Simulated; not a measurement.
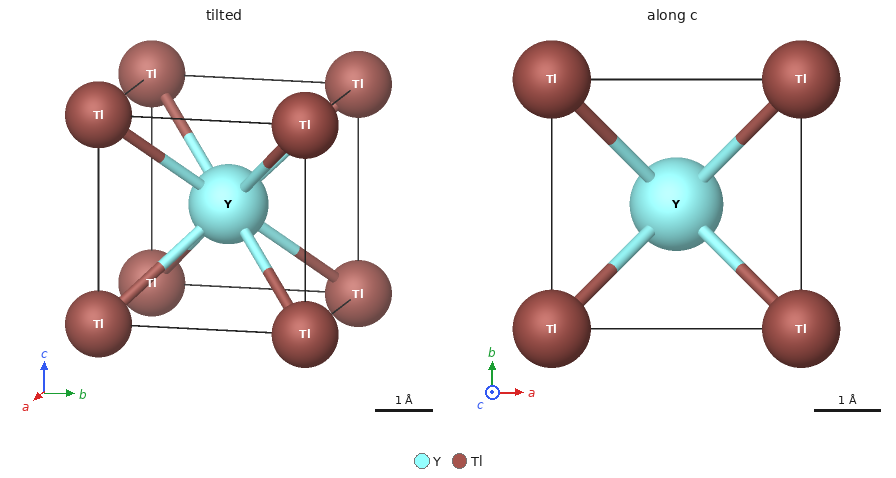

The figure gives a ball-and-stick picture of the atoms, viewed slightly off an axis and along the c axis. Lines trace the edges of the conventional unit cell.

Lattice: a = 3.803 Å, b = 3.803 Å, c = 3.803 Å, α = 90.00°, β = 90.00°, γ = 90.00°.

Q: Formula?

A: YTl. The cell holds 1 Y, 1 Tl, counting shared atoms by their share.

Q: Name the space group.

A: Pm-3m (No. 221), with Y on 1b and Tl on 1a.

Q: Name the structure type.

A: Caesium chloride (CsCl, B2) type.

Q: What surrounds each Y atom?

A: Eight Tl in a cubic arrangement at about 3.3 Å.

Q: How do the bonded atoms link up through the crystal?

A: The bonds build a three-dimensional framework.

The cell started as a structure based on an entry of the Crystallography Open Database. Earlier steps of the study may have refined or changed the cell and positions. A calculation with the program used it as input.

The PBE single point behind this (12 atoms in its input) took 19 s of wall time on 4 threads of Intel Xeon Platinum 8259CL (Skylake/Cascade Lake), with a peak memory of 1.6 GiB. The host was shared, so the time is rough. The program was a development build.
